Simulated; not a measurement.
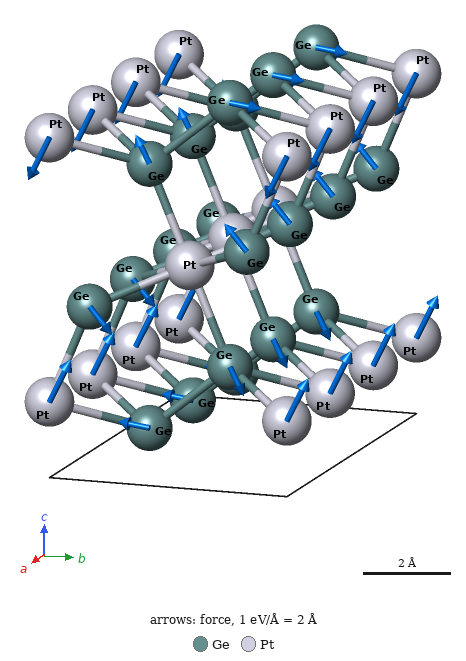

Starting geometry of a slab of composition Ge₂Pt (cut from the Pnnm phase) with the computed forces as blue arrows. A ball-and-stick model of the 3 × 1 repeat of the cell, outlined in the plane, without the vacuum, seen slightly off an axis.

Case: (0 1 0) slab, atoms relaxed. The slab is the (0 1 0) face of Ge2Pt.

The calculation used DFT PBE, scalar-relativistic, plane waves, PAW.

Input file:
```yaml
crystal:
  lattice:
    - [2.9980981667, 0.0, 0.0]
    - [0.0, 5.8248247817, 0.0]
    - [0.0, 0.0, 22.874619697]
  atoms:
    - { symbol: Ge, position: [0.5, 0.3307149222, 0.3278743035] }
    - { symbol: Pt, position: [0.0, 0.0, 0.3628835204] }
    - { symbol: Ge, position: [0.5, 0.6692850778, 0.3978927374] }
    - { symbol: Ge, position: [0.0, 0.1692850778, 0.464990783] }
    - { symbol: Pt, position: [0.5, 0.5, 0.5] }
    - { symbol: Ge, position: [0.0, 0.8307149222, 0.535009217] }
    - { symbol: Ge, position: [0.5, 0.3307149222, 0.6021072626] }
    - { symbol: Pt, position: [0.0, 0.0, 0.6371164796] }
    - { symbol: Ge, position: [0.5, 0.6692850778, 0.6721256965] }
basis:
  ecutwfc: 420
kpoints:
  mp_grid: { grid: [12, 6, 1] }
hamiltonian:
  xc: pbe
scf:
  occupations: { method: gaussian, width: 0.1 }
output:
  forces: true
  eigenvalues: true
relax:
  adjacent_minimum: "off"
  f_tol: 0.02
  max_steps: 60
efield:
  axis: 3
  dipole_correction: true
  ramp_width: 0.04
```

Command:
```bash
dft run input.yaml --threads 1 --pin off --max-ram 2560MiB --backend cpu --events-out ev --progress --plain --runs-dir out
```

What follows when this structure is relaxed?

It isn't relaxed: the largest force vector, on Pt atoms, is 0.59 eV/Å. The final displacements follow the starting forces only in part (cosine between the two patterns 0.66). Over 3 geometry steps the energy falls by 0.118 eV per cell of the calculation. Largest force component: 0.53 eV/Å at the start, 0.0091 eV/Å at the end. The largest moves relative to the layer's centre, 0.13 Å, are those of Ge1 and Ge9. Ge9 goes at 77° to the normal (−c side). Largest moves by element: Ge 0.13 Å, Pt 0.11 Å. The cell stays as it was. Among the contacts that change: Ge6–Pt8 2.535 → 2.472 Å, Ge1–Pt2 2.569 → 2.524 Å, Ge4–Ge6 2.541 → 2.582 Å, Ge3–Pt5 2.535 → 2.571 Å. Bond angles that change, for instance: Ge1–Pt2–Ge3 180.0° → 173.5°, Ge3–Pt2–Ge4 90.3° → 96.0°, Ge1–Ge3–Pt2 112.7° → 118.2°. The run took 5.2 min on 1 thread of Arm Neoverse V2 (shared host), peak memory 0.96 GiB.
